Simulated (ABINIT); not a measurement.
**Electronic-structure run, with input and output: Ti2C (part 1 of 3)**

Ti2C (3 atoms in the cell), computed with Kohn-Sham DFT of a periodic cell, TB-mBJ, JTH PAW LDA v2.0, no spin polarisation (ABINIT 10.8.3).

The structure derives from a Materials Project entry.

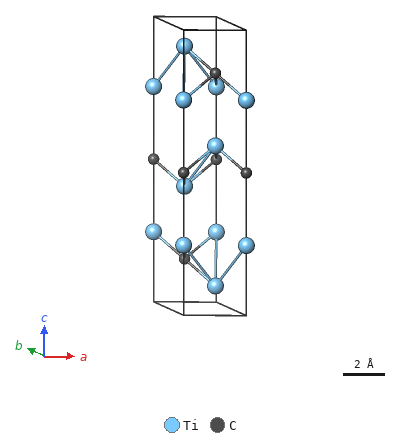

*The structure as given in the input (ball-and-stick view of the cell 3 times as large as that of the calculation, set on its symmetry axes, seen at an oblique angle). An atom can appear more than once, as a periodic image.*

## Input file
```
ndtset 2

pp_dirpath "./"
pseudos "Ti.LDA_PW-JTH.xml, C.LDA_PW-JTH.xml"

acell 3*1.0 Angstrom
rprim
     1.5406981810     0.8895225095     4.8137698526
    -1.5406981810     0.8895225095     4.8137698526
     0.0000000000    -1.7790450191     4.8137698526
ntypat 2
znucl 22 6
natom 3
typat 1 1 2
xred
     0.7545021700     0.7545021700     0.7545021700
     0.2454978300     0.2454978300     0.2454978300
     0.5000000000     0.5000000000     0.5000000000

ecut 23.0
pawecutdg 45.0

ixc -208012
usekden 1
pawxcdev 0

occopt 3
tsmear 0.05 eV

nstep 100
diemix 0.3
optforces 0
optstress 0

iomode 3
prtwf 0
prteig 0
prtebands 0
enunit 1
prtden1 1
prtkden1 1

kptopt1 1
ngkpt1 8 8 8
nshiftk1 1
shiftk1 0.0 0.0 0.0
nband1 18
tolvrs1 1.0e-7

iscf2 -2
getden2 1
getkden2 1
nband2 24
nbdbuf2 4
tolwfr2 1.0e-11
kptopt2 -2
ndivsm2 5
prteig2 1
prtvol2 -3
kptbounds2
     0.0000000000     0.0000000000     0.0000000000
     0.5000000000     0.0000000000     0.0000000000
     0.5000000000     0.1894308451    -0.1894308451
```

Run as:
```bash
abinit run.abi > log 2>&1
```

## What the program printed
```
.Version 10.8.3 of ABINIT
 DATASET    1 : space group R-3 m (#166); Bravais hR (rhombohedral)
================================================================================
 Values of the parameters that define the memory need for DATASET  1.
     intxc =       0    ionmov =       0      iscf =       7    lmnmax =      18
     lnmax =       6     mgfft =      45  mpssoang =       3    mqgrid =    3001
     natom =       3  nloc_mem =       2    nspden =       1   nspinor =       1
    nsppol =       1      nsym =      12    n1xccc =       1    ntypat =       2
    occopt =       3   xclevel =       2
       mpw =        1429          nfft =       91125          nkpt =          65
 PAW method is used; the additional fine FFT grid is defined by:
   mgfftf=        60    nfftf =    216000
================================================================================
================================================================================

 DATASET    2 : space group R-3 m (#166); Bravais hR (rhombohedral)
================================================================================
 Values of the parameters that define the memory need for DATASET  2.
     intxc =       0    ionmov =       0      iscf =      -2    lmnmax =      18
     lnmax =       6     mgfft =      45  mpssoang =       3    mqgrid =    3001
     natom =       3  nloc_mem =       2    nspden =       1   nspinor =       1
    nsppol =       1      nsym =      12    n1xccc =       1    ntypat =       2
    occopt =       3   xclevel =       2
       mpw =        1421          nfft =       91125          nkpt =          14
 PAW method is used; the additional fine FFT grid is defined by:
   mgfftf=        60    nfftf =    216000
================================================================================
================================================================================

--------------------------------------------------------------------------------
------------- Echo of variables that govern the present computation ------------
--------------------------------------------------------------------------------
 -outvars: echo values of preprocessed input variables --------
            acell      1.8897261259E+00  1.8897261259E+00  1.8897261259E+00 Bohr
              amu      4.78800000E+01  1.20110000E+01
           diemix      3.00000000E-01
             ecut      2.30000000E+01 Hartree
           enunit           1
           getden1          0
           getden2          1
          getkden1          0
          getkden2          1
             iscf1          7
             iscf2         -2
              ixc     -208012
           jdtset        1    2
           kptopt1          1
           kptopt2         -2
         kptrlatt        8    0    0      0    8    0      0    0    8
          kptrlen1     4.65839617E+01
          kptrlen2     3.00000000E+01
            natom           3
            nband1         18
            nband2         24
           nbdbuf1          0
           nbdbuf2          4
           ndtset           2
           ndivsm1          0
           ndivsm2          5
            ngfft          45      45      45
          ngfftdg          60      60      60
             nkpt1         65
             nkpt2         14
            nstep         100
             nsym          12
           ntypat           2
           occopt           3
        optforces           0
        optstress           0
        pawecutdg      4.50000000E+01 Hartree
         pawxcdev           0
        prtebands           0
           prteig1          0
           prteig2          1
          prtkden           1
           prtvol1          0
           prtvol2         -3
            prtwf           0
            rprim      1.5406981810E+00  8.8952250950E-01  4.8137698526E+00
                      -1.5406981810E+00  8.8952250950E-01  4.8137698526E+00
                       0.0000000000E+00 -1.7790450191E+00  4.8137698526E+00
           shiftk1     0.00000000E+00  0.00000000E+00  0.00000000E+00
           shiftk2     5.00000000E-01  5.00000000E-01  5.00000000E-01
          spgroup         166
           tolvrs1     1.00000000E-07
           tolvrs2     0.00000000E+00
           tolwfr1     0.00000000E+00
           tolwfr2     1.00000000E-11
           tsmear      1.83746611E-03 Hartree
            typat      1  1  2
          usekden           1
           useylm           1
           xangst     -5.1673746920E-17 -7.5450476654E-11  1.0895999399E+01
                       2.4898289518E-17 -2.4549849184E-11  3.5453101588E+00
                       0.0000000000E+00 -5.0000256990E-11  7.2206547789E+00
            xcart     -9.7649229578E-17 -1.4258073695E-10  2.0590454732E+01
                       4.7050948192E-17 -4.6392491390E-11  6.6996652315E+00
                       0.0000000000E+00 -9.4486791936E-11  1.3645059982E+01
             xred      7.5450217000E-01  7.5450217000E-01  7.5450217000E-01
                       2.4549783000E-01  2.4549783000E-01  2.4549783000E-01
                       5.0000000000E-01  5.0000000000E-01  5.0000000000E-01
            znucl       22.00000    6.00000

================================================================================

 chkinp: Checking input parameters for consistency, jdtset=   1.

 chkinp: Checking input parameters for consistency, jdtset=   2.

================================================================================
== DATASET  1 ==================================================================

--- !DatasetInfo
iteration_state: {dtset: 1, }
dimensions: {natom: 3, nkpt: 65, mband: 18, nsppol: 1, nspinor: 1, nspden: 1, mpw: 1429, }
cutoff_energies: {ecut:  23.0, pawecutdg:  45.0, }
electrons: {nelect:   2.80000000E+01, charge:   0.00000000E+00, occopt:   3.00000000E+00, tsmear:   1.83746611E-03, }
meta: {optdriver: 0, ionmov: 0, optcell: 0, iscf: 7, paral_kgb: 0, }
...

 Real(R)+Recip(G) space primitive vectors, cartesian coordinates (Bohr,Bohr^-1):
 R(1)=  2.9114976  1.6809539  9.0967067  G(1)=  0.1717329  0.0991501  0.0366433
 R(2)= -2.9114976  1.6809539  9.0967067  G(2)= -0.1717329  0.0991501  0.0366433
 R(3)=  0.0000000 -3.3619079  9.0967067  G(3)=  0.0000000 -0.1983001  0.0366433
 Unit cell volume ucvol=  2.6712079E+02 bohr^3
 Angles (23,13,12)=  3.49409414E+01  3.49409414E+01  3.49409414E+01 degrees

 Coarse grid specifications (used for wave-functions):

 getcut: wavevector=  0.0000  0.0000  0.0000  ngfft=  45  45  45
         ecut(hartree)=     23.000   => boxcut(ratio)=   2.10155

 Fine grid specifications (used for densities):

 getcut: wavevector=  0.0000  0.0000  0.0000  ngfft=  60  60  60
         ecut(hartree)=     45.000   => boxcut(ratio)=   2.04957

--- Pseudopotential description ------------------------------------------------
- pspini: atom type   1  psp file is ./Ti.LDA_PW-JTH.xml
 Pseudopotential format is: paw10
 basis_size (lnmax)=  6 (lmn_size= 18), orbitals=   0   0   1   1   2   2
 Spheres core radius: rc_sph= 2.30802695
 Shapefunction is BESSEL type: shapef(r,l)=aa(1,l)*jl(q(1,l)*r)+aa(2,l)*jl(q(2,l)*r)
 Radius for shape functions =  2.01037111
 Compensation charge density is not taken into account in XC energy/potential

- pspini: atom type   2  psp file is ./C.LDA_PW-JTH.xml
 Pseudopotential format is: paw10
 basis_size (lnmax)=  4 (lmn_size=  8), orbitals=   0   0   1   1
 Spheres core radius: rc_sph= 1.50736703
 Shapefunction is SIN type: shapef(r)=[sin(pi*r/rshp)/(pi*r/rshp)]**2
 Radius for shape functions =  1.30052589
 Compensation charge density is not taken into account in XC energy/potential

   1.51607029E+03                                ecore*ucvol(ha*bohr**3)
--------------------------------------------------------------------------------

================================================================================

--- !BeginCycle
iteration_state: {dtset: 1, }
solver: {iscf: 7, nstep: 100, nline: 4, wfoptalg: 10, }
tolerances: {tolvrs: 1.00E-07, }
...

     iter   Etot(hartree)      deltaE(h)  residm     vres2
 ETOT  1  -103.33292628314    -1.033E+02 1.141E+01 1.009E+04
 ETOT  2  -104.51157680794    -1.179E+00 2.236E-01 1.196E+04
 ETOT  3  -104.28716493356     2.244E-01 8.069E-02 8.261E+03
 ETOT  4  -105.05140900261    -7.642E-01 1.336E-01 3.557E+03
 ETOT  5  -105.27856075293    -2.272E-01 4.360E-02 2.464E+03
 ETOT  6  -104.97784418280     3.007E-01 2.331E-02 4.524E+02
 ETOT  7  -104.65145434569     3.264E-01 6.395E-02 9.118E+02
 ETOT  8  -104.75171031483    -1.003E-01 2.709E-03 2.923E+02
 ETOT  9  -104.89847286207    -1.468E-01 4.753E-03 3.503E+01
 ETOT 10  -104.87926901490     1.920E-02 7.942E-04 5.307E+01
 ETOT 11  -104.96652366249    -8.725E-02 5.435E-03 8.369E+00
 ETOT 12  -104.96566726168     8.564E-04 1.243E-03 3.254E+00
 ETOT 13  -104.95267903696     1.299E-02 5.844E-03 2.354E+00
 ETOT 14  -104.96182912130    -9.150E-03 1.242E-03 7.339E-01
 ETOT 15  -104.96237624401    -5.471E-04 7.696E-04 3.704E-01
 ETOT 16  -104.96221832496     1.579E-04 5.641E-04 1.796E-01
 ETOT 17  -104.96197911748     2.392E-04 5.287E-04 8.748E-02
 ETOT 18  -104.96212592542    -1.468E-04 4.712E-04 4.347E-02
 ETOT 19  -104.96212042065     5.505E-06 8.118E-05 2.130E-02
 ETOT 20  -104.96209726423     2.316E-05 2.605E-04 1.039E-02
 ETOT 21  -104.96210597318    -8.709E-06 4.428E-05 5.097E-03
 ETOT 22  -104.96210653464    -5.615E-07 8.614E-05 2.499E-03
 ETOT 23  -104.96210408951     2.445E-06 1.639E-05 1.223E-03
 ETOT 24  -104.96210430522    -2.157E-07 3.501E-05 5.994E-04
 ETOT 25  -104.96210474796    -4.427E-07 8.982E-06 2.938E-04
 ETOT 26  -104.96210457525     1.727E-07 2.314E-05 1.439E-04
 ETOT 27  -104.96210463625    -6.100E-08 5.678E-06 7.052E-05
 ETOT 28  -104.96210461728     1.897E-08 1.502E-05 3.456E-05
 ETOT 29  -104.96210461211     5.166E-09 4.265E-06 1.693E-05
 ETOT 30  -104.96210461687    -4.765E-09 9.601E-06 8.297E-06
 ETOT 31  -104.96210461642     4.508E-10 3.222E-06 4.066E-06
 ETOT 32  -104.96210461557     8.504E-10 6.048E-06 1.992E-06
 ETOT 33  -104.96210461570    -1.236E-10 2.442E-06 9.762E-07
 ETOT 34  -104.96210461583    -1.289E-10 3.840E-06 4.783E-07
 ETOT 35  -104.96210461558     2.460E-10 1.853E-06 2.344E-07
 ETOT 36  -104.96210461566    -8.022E-11 3.161E-06 1.148E-07
 ETOT 37  -104.96210461569    -3.330E-11 1.405E-06 5.627E-08

 At SCF step   37       vres2   =  5.63E-08 < tolvrs=  1.00E-07 =>converged.

Result for kinetic energy density :

--------------------------------------------------------------------------------
 Total kinetic energy density [Ha/Bohr^3]
)     Maximum=    9.8833E-01  at reduced coord.    0.7500    0.7500    0.7667
)     Minimum=    1.9478E-03  at reduced coord.    0.0000    0.0000    0.0000
   Integrated=    1.8975E+01
--------------------------------------------------------------------------------

--- !ResultsGS
iteration_state: {dtset: 1, }
comment   : Summary of ground state results
lattice_vectors:
- [  2.9114976,   1.6809539,   9.0967067, ]
- [ -2.9114976,   1.6809539,   9.0967067, ]
- [  0.0000000,  -3.3619079,   9.0967067, ]
lattice_lengths: [   9.69807,    9.69807,    9.69807, ]
lattice_angles: [ 34.941,  34.941,  34.941, ] # degrees, (23, 13, 12)
lattice_volume:   2.6712079E+02
convergence: {deltae: -3.330E-11, res2:  5.627E-08, residm:  1.405E-06, diffor:  0.000E+00, }
etotal    :  -1.04962105E+02
entropy   :   0.00000000E+00
fermie    :   2.80722994E-01
cartesian_stress_tensor: null
pressure_GPa: null
xred      :
- [  7.5450E-01,   7.5450E-01,   7.5450E-01, Ti]
- [  2.4550E-01,   2.4550E-01,   2.4550E-01, Ti]
- [  5.0000E-01,   5.0000E-01,   5.0000E-01,  C]
cartesian_forces: null
force_length_stats: {min: null, max: null, mean: null, }
...

 Integrated electronic density in atomic spheres:
 ------------------------------------------------
 Atom  Sphere_radius  Integrated_density
    1        2.30803         10.29089576
    2        2.30803         10.29089576
    3        1.50737          2.45640012

================================================================================

 ----iterations are completed or convergence reached----

 Mean square residual over all n,k,spin=   33.482E-10; max=  14.054E-07
 reduced coordinates (array xred) for    3 atoms
       0.754502170000      0.754502170000      0.754502170000
       0.245497830000      0.245497830000      0.245497830000
       0.500000000000      0.500000000000      0.500000000000
 rms dE/dt=  0.0000E+00; max dE/dt=  0.0000E+00; dE/dt below (all hartree)
    1       0.000000000000      0.000000000000      0.000000000000
    2       0.000000000000      0.000000000000      0.000000000000
    3       0.000000000000      0.000000000000      0.000000000000

 cartesian coordinates (angstrom) at end:
    1     -0.00000000000000    -0.00000000007545    10.89599939900184
    2      0.00000000000000    -0.00000000002455     3.54531015879816
    3      0.00000000000000    -0.00000000005000     7.22065477890000
 length scales=  1.889726125908  1.889726125908  1.889726125908 bohr
              =  1.000000000000  1.000000000000  1.000000000000 angstroms
 Fermi (or HOMO) energy (eV) =   7.63886   Average Vxc (eV)= -10.40532
 Eigenvalues (   eV  ) for nkpt=  65  k points:
 kpt#   1, nband= 18, wtk=  0.00195, kpt=  0.0000  0.0000  0.0000 (reduced coord)
 -49.73396  -49.64039  -26.02136  -25.52095  -25.52095  -25.48128  -25.44884  -25.44884
  -4.00382    2.83088    4.91144    4.91144    5.61779    8.05654    8.05654    8.60129
   9.32828    9.32828
 prteigrs : prtvol=0 or 1, do not print more k-points.

--- !EnergyTerms
iteration_state     : {dtset: 1, }
comment             : Components of total free energy in Hartree
kinetic             :  1.89745035046726E+01
hartree             :  2.51642799356828E+01
xc                  : -1.07207300342977E+00
Ewald energy        : -8.99123832148150E+01
psp_core            :  5.67559831307579E+00
local_psp           : -7.46542315996708E+01
PAW spherical_terms :  1.08627096428174E+01
internal            : -1.04961596421667E+02
'-kT*entropy'       : -5.08194026688287E-04
total_energy        : -1.04962104615694E+02
total_energy_eV     : -2.85616436988870E+03
...

--- !EnergyTermsDC
iteration_state     : {dtset: 1, }
comment             : '"Double-counting" decomposition of free energy'
band_energy         : -1.69481184026494E+01
Ewald energy        : -8.99123832148150E+01
psp_core            :  5.67559831307579E+00
xc_dc               : -1.85316446248221E+01
PAW spherical_terms :  1.47549515080197E+01
internal            : -1.04961596421191E+02
'-kT*entropy'       : -5.08194026688287E-04
total_energy_dc     : -1.04962104615218E+02
total_energy_dc_eV  : -2.85616436987575E+03
...

--- !EnergyTermsWithPAWCore
iteration_state     : {dtset: 1, }
comment             : 'Components of total free energy, including PAW core contributions'
Total energy        : -1.66009901227462E+03
Total energy DC     : -1.66009901227415E+03
Total energy (eV)   : -4.51735954295763E+04
Total energy DC (eV): -4.51735954295634E+04
...

================================================================================
== DATASET  2 ==================================================================

--- !DatasetInfo
iteration_state: {dtset: 2, }
dimensions: {natom: 3, nkpt: 14, mband: 24, nsppol: 1, nspinor: 1, nspden: 1, mpw: 1421, }
cutoff_energies: {ecut:  23.0, pawecutdg:  45.0, }
electrons: {nelect:   2.80000000E+01, charge:   0.00000000E+00, occopt:   3.00000000E+00, tsmear:   1.83746611E-03, }
meta: {optdriver: 0, ionmov: 0, optcell: 0, iscf: -2, paral_kgb: 0, }
...

 mkfilename : getden/=0, take file _DEN from output of DATASET   1.

 mkfilename : getkden/=0, take file _KDEN from output of DATASET   1.
```

The TB-mBJ band structure behind this (3 atoms in its input) needed 25 min (wall time) on one thread of Arm Neoverse V2. The host was shared, so the time is rough.
